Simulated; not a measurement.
TiSi2

The calculation's input:

```
crystal:
  lattice:
    - [0.0, 4.1175163063, 4.092381922]
    - [2.3895119538, 0.0, 4.092381922]
    - [2.3895119538, 4.1175163063, 0.0]
  atoms:
    - { symbol: Ti, position: [0.75, 0.75, 0.75] }
    - { symbol: Ti, position: [0.5, 0.5, 0.5] }
    - { symbol: Si, position: [0.41256561, 0.08743439, 0.41256561] }
    - { symbol: Si, position: [0.08743439, 0.41256561, 0.08743439] }
    - { symbol: Si, position: [0.16256561, 0.83743439, 0.16256561] }
    - { symbol: Si, position: [0.83743439, 0.16256561, 0.83743439] }
hamiltonian:
  xc: pbesol
  pseudopotentials: { kind: paw }
kpoints:
  mp_grid: { grid: [6, 6, 6] }
  band_path:
    path:
      - [[0.0, 0.0, 0.0], [-0.5, -0.5, 0.0], [-1.0, -0.5, -0.5], [-0.5, 0.0, -0.5], [0.0, 0.0, 0.0], [0.0, -0.4194279574, -0.4194279574], [-0.5, -0.7489626114, -0.2489626114], [-0.5, -0.5, 0.0]]
      - [[-1.0, -0.5, -0.5], [-1.0, -0.5805720426, -0.5805720426]]
      - [[0.0, -0.4194279574, -0.4194279574], [-0.5, -0.2510373886, -0.7510373886], [-0.5, 0.0, -0.5]]
      - [[-0.5, -0.5, -0.5], [0.0, 0.0, 0.0]]
    npoints: 14
scf:
  occupations: { method: fermi_dirac, width: 0.05 }
  n_extra_bands: 15
output:
  forces: true
  stress: true
  eigenvalues: true
  fatbands: true
  write_density: true
  write_potential: true
  elf: true
  volumetric_format: npy
```

Run with:

```sh
dft run input.yaml --threads 2 --pin off --max-ram 5632MiB --backend cpu --events-out ev --progress --plain --runs-dir out
```

Below, planes, directions and counts refer to the conventional cell (a = 4.78 Å, b = 8.18 Å, c = 8.24 Å, α = 90.00°, β = 90.00°, γ = 90.00°).

Space group Fddd; a cell that goes back to a database of computed crystals (as listed there, or changed since), not necessarily the ambient phase; computed pressure about 6 GPa in this cell.

All numbers below come from an electronic-structure code, Kohn-Sham DFT of a periodic cell, PBEsol, built-in PAW.

### Predict the valence pseudo-density and electron localisation function between the atoms.

Si–Si (2.45 Å): the density is about 0.44 e/Å³ at the midpoint; the ELF peaks at about 0.80 between the atoms.
Ti–Si (2.48 Å): ρ at the midpoint is about 0.37 e/Å³; the ELF peaks at about 0.75 in the valence shell of Si, 0.9 Å from its nucleus, and is about 0.40 at the midpoint.

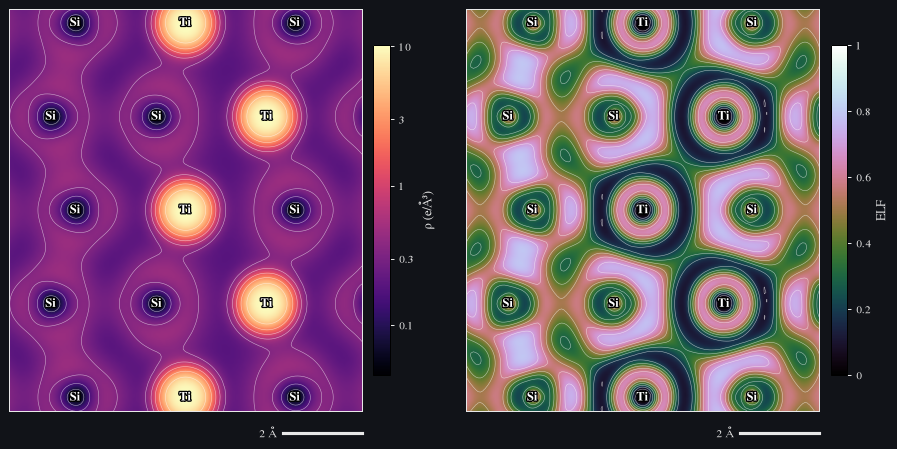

Computed valence pseudo-density and electron localisation function on the (11̄0) plane of the conventional cell, in this order. 

Time and hardware: the PBEsol band structure behind this (6 atoms in its input) took 12 s of wall time on 2 threads of Intel Xeon Platinum 8259CL (Skylake/Cascade Lake), with a peak memory of 0.55 GiB. The host was shared, and the program was a development build.
